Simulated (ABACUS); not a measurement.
**Au: 7 runs along one coordinate**

System: Au (Im-3m, 1 atom in the cell).
Method: Kohn-Sham DFT of a periodic cell, PBE, PseudoDojo NC SR 0.4.1 PBE standard, no spin polarisation (ABACUS 3.10.1).

The 7 runs differ only in the geometry, by an even scaling of the cell at fixed fractional positions. The structure derives from a Materials Project entry.

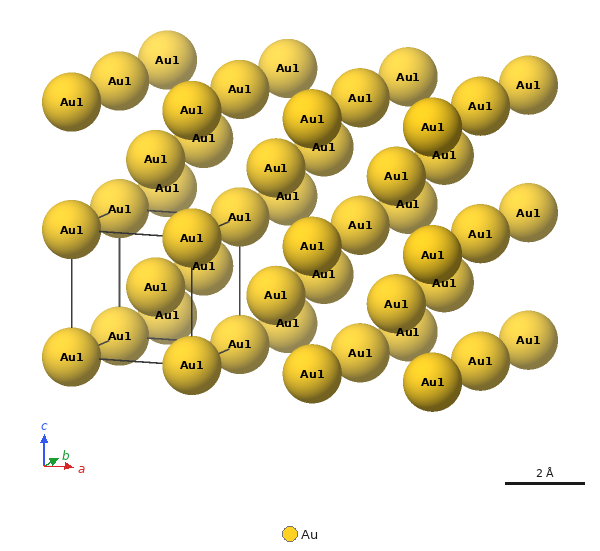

Figure 1. The structure of run 4 (spheres-only view of the cell 2 times as large as that of the calculation, set on its symmetry axes, repeated 3 × 2 × 2, seen slightly off an axis; atoms are numbered from 1 in the order of the input).

**The input of run 4**
```
INPUT_PARAMETERS
suffix              Au
calculation         scf
basis_type          pw
pseudo_dir          ./
symmetry            1
dft_functional      pbe
ecutwfc             76
pseudo_rcut         10
nspin               1
nbands              14
ks_solver           dav
smearing_method     fd
smearing_sigma      0.00367493
scf_thr             1e-08
scf_nmax            100
mixing_type         broyden
mixing_beta         0.7
cal_force           1
cal_stress          1
kpar                4
```

**File STRU of run 4**
```
ATOMIC_SPECIES
Au 196.9666 Au.upf

LATTICE_CONSTANT
1.8897261246

LATTICE_VECTORS
-1.6572690000 1.6572690000 1.6572690000
1.6572690000 -1.6572690000 1.6572690000
1.6572690000 1.6572690000 -1.6572690000

ATOMIC_POSITIONS
Direct

Au
0.0
1
0.0000000000 0.0000000000 0.0000000000 1 1 1
```

**File KPT of run 4**
```
K_POINTS
0
Gamma
11 11 11 0 0 0
```

Command:
```bash
OMP_NUM_THREADS=1 mpirun -np 4 abacus > log
```

Run 3 differs from it as follows:
```diff
--1.6572690000 1.6572690000 1.6572690000
-1.6572690000 -1.6572690000 1.6572690000
-1.6572690000 1.6572690000 -1.6572690000
+-1.6461460541 1.6461460541 1.6461460541
+1.6461460541 -1.6461460541 1.6461460541
+1.6461460541 1.6461460541 -1.6461460541
```

**Results, with one run withheld**

```tsv
run	volume per atom (Å³)	free energy per atom, from the lowest run given (meV)	pressure (GPa)
1	17.115	21.75	8.32
2	17.479	7.19	4.72
3	17.843	?	?
4	18.207	0.00	−1.16
5	18.571	5.56	−3.55
6	18.935	16.22	−5.64
7	19.299	31.33	−7.47
```

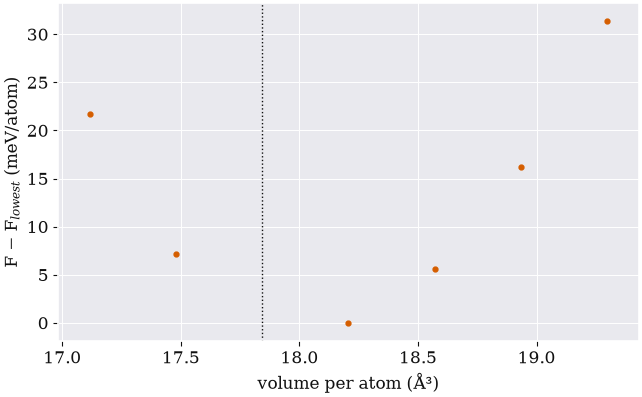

Figure 2. Free energy per atom of the runs given; the dotted line marks run 3.

Estimate the energy of run 3 from the others.

A cubic polynomial in V^(−2/3) (the Birch–Murnaghan form), fitted to the 6 runs given, misses them by under 0.01 meV per atom. With x = V^(−2/3) − 0.14431 Å⁻², it reads F = 0.28317 − 1732.7 x + 7.9495e+05 x² + 4.6019e+06 x³ (meV per atom). At run 3 it gives 0.26 meV per atom, and the run itself gives 0.26. The slope of the fit gives a pressure −dF/dV of 1.52 GPa there, and the run prints 1.59 GPa. The two needn't agree exactly: the fit is approximate, and the printed stress carries an error of its own. The fit has its minimum at 18.038 Å³ per atom, where V d²F/dV² gives 135 GPa: the bulk modulus at this level, since symmetry fixes the shape and the positions.

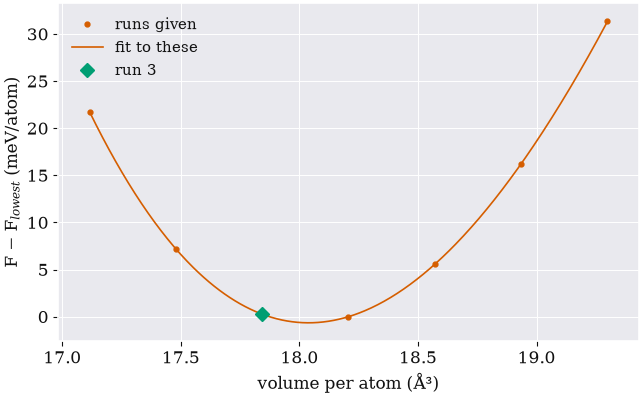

Figure 3. The fit and the withheld run.

**Some lines of the output (run 3)**
```
[...]
                          Volume (Bohr^3) = 120.41
                             Volume (A^3) = 17.8429
 E_Fermi        1.4622644289         19.8951282155
 E_Fermi        1.4056450075         19.1247814674
 E_Fermi        1.4230176271         19.3611480832
 E_Fermi        1.4208730147         19.3319691338
 E_Fermi        1.4206968259         19.3295719628
 E_KS(sigma->0) -296.3971905678      -4032.6906629134
 E_Fermi        1.4207685031         19.3305471805
 final etot is -4032.6936535 eV
 EFERMI = 19.330547181 eV
 TOTAL-PRESSURE: 15.853299 KBAR
 !FINAL_ETOT_IS -4032.6936535144636764 eV
```

Notes: Spin–orbit coupling is left out, which matters for Au.

Run times: 7 timed runs behind this (PBE equation of state) needed 3.3 to 7.5 s of wall time each (median 4.6 s), on 4 MPI ranks of Intel Xeon Platinum 8259CL (Skylake/Cascade Lake). The hosts were shared, so the times are rough.
